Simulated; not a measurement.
System: H on a slab of content TiB₂.

Starting cell:
```xyz
9
Lattice="3.0176 0.0000 0.0000 0.0000 3.1848 0.0000 0.0000 0.0000 23.9688" Properties=species:S:1:pos:R:3 pbc="T T T"
B     0.0000    1.5924    8.5001
Ti    1.5088    0.0000    9.3711
B     0.0000    1.5924   10.2421
B     1.5088    1.5924   11.1134
Ti    0.0000    0.0000   11.9935
B     1.5088    1.5924   12.8660
B     0.0000    1.5924   13.7334
Ti    1.5088    0.0000   14.6821
B     0.0000    1.5924   15.4155
```

Calculation: adsorption at several starting sites on a slab cut from the named crystal, one adsorbate a surface cell, the lower planes held, the adsorption energy counts from the clean slab and the free, spin-polarised adsorbate, negative where bound, plane waves with PAW datasets, Γ-centred k mesh. Level: PBEsol, no spin polarisation.

- crystal formula: TiB2
- crystal space group number: 191
- Miller index h: 1
- Miller index k: 0
- Miller index l: 0
- top plane: B
- bottom plane: B
- planes: 9
- surface cell: (1, 1)
- slab thickness as cut: 6.97 Å
- vacuum: 17 Å
- surface area: 9.61 Å²
- wave cutoff: 420 eV
- k mesh: 10×9×1
- occupations: Gaussian
- smearing width: 0.1 eV
- boundary: dipole corrected
- adsorbate: H

Sites are named by a rule of distances and placed in fractions of the cell vectors a and b; the slab's top layers relax too; key: 1 = top site at (0.00, 0.50); 2 = hollow site at (0.50, 0.67); 3 = bridge site at (0.25, 0.75).

What does the calculation give for the adsorption energy of each starting site?

The adsorbate slid sideways from no. 2 (by 0.5 Å) and no. 3 (by 1.1 Å). Among these starts the lowest are no. 1 and no. 3, which are equal within what the calculation resolves; no. 2 is 0.458 eV higher.

```tsv
starting site	adsorption energy (eV)	height over highest slab atom (Å)	lateral move (Å)	dipole change (e Å)
no. 1	-3.310	1.204	0.00	0.068
no. 2	-2.852	0.494	0.53	0.052
no. 3	-3.310	1.204	1.10	0.068
```

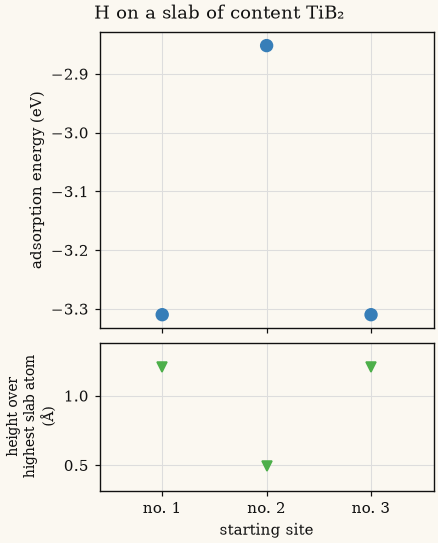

Limits of the calculation: xc potential rough in thin density.

Cost: 4 timed runs behind this (PBEsol relaxation; inputs of 9 to 10 atoms) needed 1.7 to 8.2 min of wall time each, on one thread (processor not recorded). Launch command: `dft run input.yaml --threads 1 --pin off --max-ram 3072MiB --backend cpu --events-out ev --progress --plain --runs-dir out`. The program was a development build.
